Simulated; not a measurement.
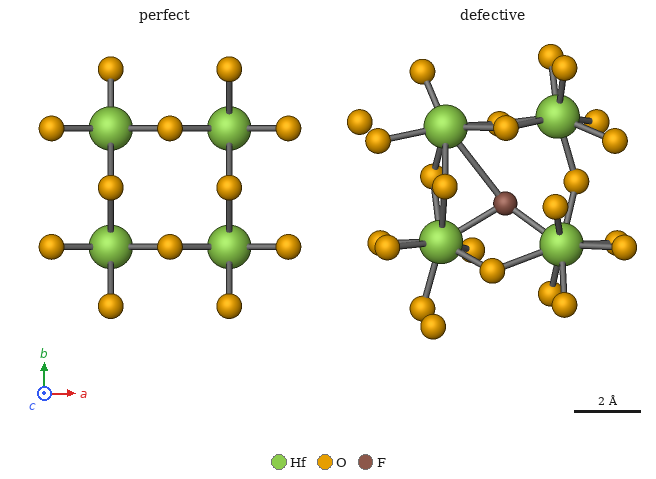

Left: perfect HfO₂. Right: the same region with one point defect, after relaxing the atoms in a supercell of 24 sites. A ball-and-stick model of the atoms within 4.6 Å of one point, in a slice 4.2 Å thick across the line of sight, seen along the c axis.

The calculation used an electronic-structure code, DFT PBE, scalar-relativistic, plane waves, PAW. (plane-wave cutoff 420 eV; k-point mesh 2 × 2 × 2; occupations gaussian; smearing width 0.01 eV; collinear spin) The cell is small and the k-mesh coarse, so the numbers are rough. The axes drawn are those of the host's conventional cell.

> Which defect is it?

An extra fluorine atom is put between the host's atoms (an interstitial).

The charge state of the cell is 0.

> How does the lattice respond?

The F atom starts with 8 O at 2.07 to 2.42 Å around its place and ends with 3 Hf at 2.21 to 2.29 Å, 6 O at 2.27 to 2.64 Å. Of the host's atoms, an oxygen atom moves furthest from its site, by 0.97 Å. The F atom itself moves 0.63 Å from where it was put. The cell's net moment is 1.00 μB.

Wall-clock times, where recorded: PBE single point (24 atoms), 4.2 s on 4 threads of Intel Xeon Platinum 8259CL (Skylake/Cascade Lake); PBE relaxation (25 atoms), 2.4 min on 4 threads of AMD EPYC 9R45 (Zen 5). The times give a sense of scale, and aren't a controlled comparison. The machines were shared with other jobs. The program was a development build.
